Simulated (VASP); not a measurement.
**A series of single points on CdSe**

System: CdSe (4 atoms in the cell).
Method: Kohn-Sham DFT of a periodic cell, PBEsol, VASP PAW PBE potentials, recommended, no spin polarisation (VASP 6.6.1).

The 7 runs differ only in the geometry, by an even scaling of the cell at fixed fractional positions. The structure derives from an entry of the Crystallography Open Database.

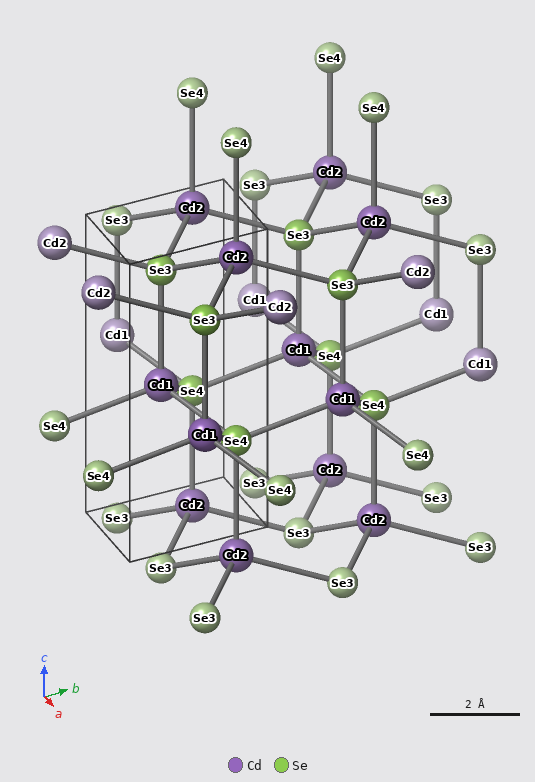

Figure 1. The structure of run 4 (ball-and-stick view of the cell of the calculation, repeated 2 × 2 × 1, seen slightly off an axis; neighbours outside the cell are drawn fainter; atoms are numbered from 1 in the order of the input).

**INCAR of run 4**
```
PREC = Accurate
ENCUT = 520
EDIFF = 1E-7
ISMEAR = -1
SIGMA = 0.05
LREAL = False
LASPH = True
NELM = 80
ALGO = Normal
ISIF = 2
LWAVE = False
LCHARG = True
GGA = PS
LELF = True
LVHAR = True
NBANDS = 26
```

**KPOINTS of run 4**
```
regular mesh
0
Gamma
  7 7 4
```

**POSCAR of run 4**
```
CdSe
1.0
    4.3000000000      0.0000000000      0.0000000000
   -2.1500000000      3.7239092363      0.0000000000
    0.0000000000      0.0000000000      7.0200000000
Cd Se
2 2
Direct
    0.6666666667      0.3333333333      0.5000000000
    0.3333333333      0.6666666667      0.0000000000
    0.6666666667      0.3333333333      0.8850000000
    0.3333333333      0.6666666667      0.3850000000
```

Command:
```bash
cat potpaw_PBE.64/Cd/POTCAR potpaw_PBE.64/Se/POTCAR > POTCAR
mpirun -np 1 vasp_std > vasp.out
```

Run 5 has the same physical settings and fractional positions; its lattice vectors (Å) are:
```
   4.328478    0.000000    0.000000
  -2.164239    3.748572    0.000000
   0.000000    0.000000    7.066491
```

**Results, with one run withheld**

```csv
run,volume per atom (Å³),"free energy per atom, from the lowest run given (meV)",pressure (GPa),gap on the mesh (eV)
1,26.416,24.49,4.35,0.71
2,26.978,11.74,2.92,0.66
3,27.540,3.74,1.64,0.62
4,28.102,0.00,0.50,0.58
5,28.665,?,?,?
6,29.227,3.48,−1.43,0.50
7,29.789,9.93,−2.25,0.46
```

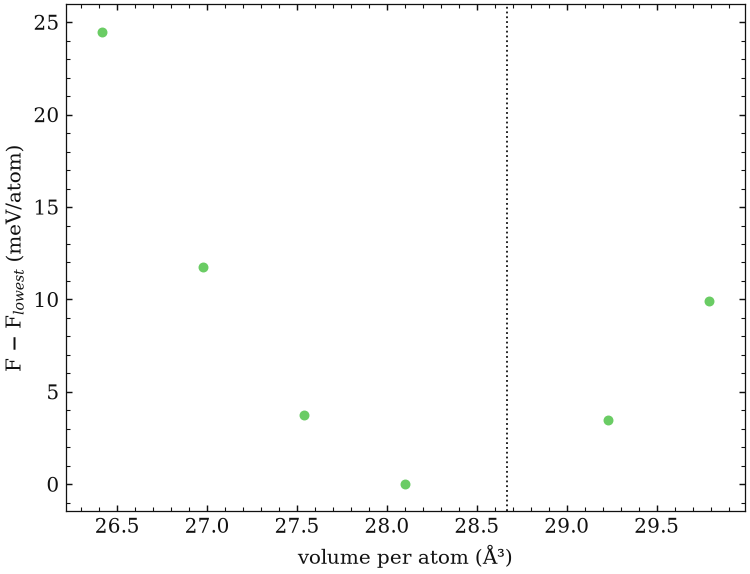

Figure 2. Free energy per atom of the runs given; the dotted line marks run 5.

What should run 5 give?

A cubic polynomial in V^(−2/3) (the Birch–Murnaghan form), fitted to the 6 runs given, misses them by under 0.01 meV per atom. With x = V^(−2/3) − 0.10854 Å⁻², it reads F = 0.5458 + 1866.3 x + 8.9875e+05 x² + 3.0587e+06 x³ (meV per atom). At run 5 it gives 0.05 meV per atom, and the run itself gives 0.05. The slope of the fit gives a pressure −dF/dV of −0.51 GPa there, and the run prints −0.52 GPa. The fit has its minimum at 28.373 Å³ per atom, where V d²F/dV² gives 51.6 GPa. Cell shape and fractional positions are held, so this is the stiffness under even scaling; the relaxed bulk modulus wasn't computed. The gap on the mesh goes, without turning, from 0.71 eV in run 1 to 0.46 eV in run 7; run 5 has 0.54 eV. These are gaps of this functional on this mesh, which can miss the band edges; they aren't the measured gap.

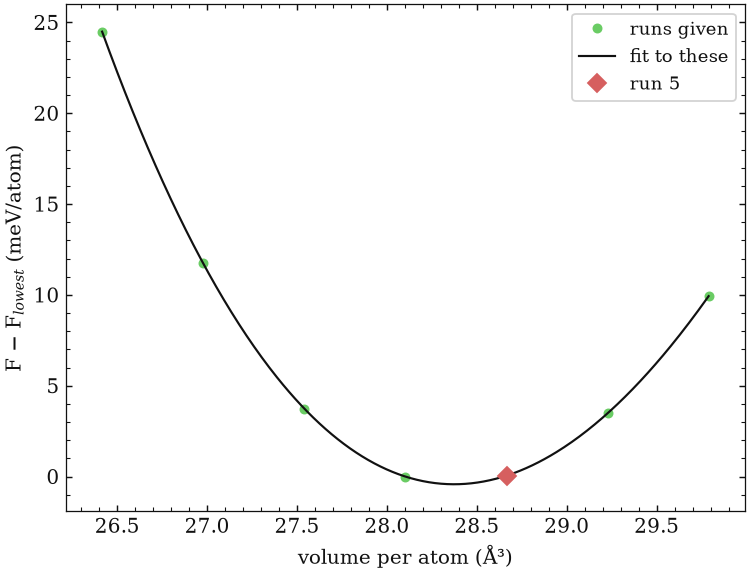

Figure 3. The fit and the withheld run.

**OSZICAR and lines of OUTCAR (run 5)**
```
N       E                     dE             d eps       ncg     rms          rms(c)
DAV:   1     0.236942215554E+03    0.23694E+03   -0.17092E+04  1248   0.124E+03
DAV:   2    -0.641376453418E+00   -0.23758E+03   -0.22998E+03  1382   0.307E+02
DAV:   3    -0.129960959973E+02   -0.12355E+02   -0.12280E+02  1484   0.701E+01
DAV:   4    -0.130957492532E+02   -0.99653E-01   -0.99578E-01  1390   0.594E+00
DAV:   5    -0.130963443389E+02   -0.59509E-03   -0.59501E-03  1388   0.440E-01    0.812E+00
DAV:   6    -0.123706045601E+02    0.72574E+00   -0.13378E+00  1592   0.120E+01    0.653E+00
DAV:   7    -0.123341060910E+02    0.36498E-01   -0.45649E-01  1306   0.350E+00    0.281E+00
DAV:   8    -0.123308599346E+02    0.32462E-02   -0.48132E-02  1312   0.225E+00    0.340E-01
DAV:   9    -0.123303076401E+02    0.55229E-03   -0.67610E-03  1394   0.963E-01    0.991E-02
DAV:  10    -0.123303659616E+02   -0.58321E-04   -0.66920E-04  1314   0.270E-01    0.616E-02
DAV:  11    -0.123304327486E+02   -0.66787E-04   -0.19164E-04  1308   0.925E-02    0.291E-02
DAV:  12    -0.123304181351E+02    0.14614E-04   -0.47635E-05  1348   0.742E-02    0.102E-02
DAV:  13    -0.123304208552E+02   -0.27202E-05   -0.16982E-05  1308   0.191E-02    0.103E-02
DAV:  14    -0.123304196713E+02    0.11839E-05   -0.27796E-06  1336   0.117E-02    0.407E-03
DAV:  15    -0.123304197230E+02   -0.51711E-07   -0.28362E-07  1334   0.262E-03
   1 F= -.12330420E+02 E0= -.12330388E+02  d E =-.631475E-04
[... from OUTCAR:]
  free energy    TOTEN  =       -12.33041972 eV
  energy without entropy =      -12.33035658  energy(sigma->0) =      -12.33038815
 E-fermi :   0.9548     XC(G=0):  -9.0033     alpha+bet : -6.3112
  free  energy   TOTEN  =       -12.3304197230 eV
  energy  without entropy=      -12.3303565755  energy(sigma->0) =      -12.33038815
```

Wall-clock times with 4 atoms in the input: PBEsol equation of state (6 runs), 45 to 55 s each; PBEsol single point, 60 s. They ran on one MPI rank of Intel Xeon Platinum 8488C (Sapphire Rapids). Each time covers all that its run computed. The hosts were shared with other jobs, which can slow a run.
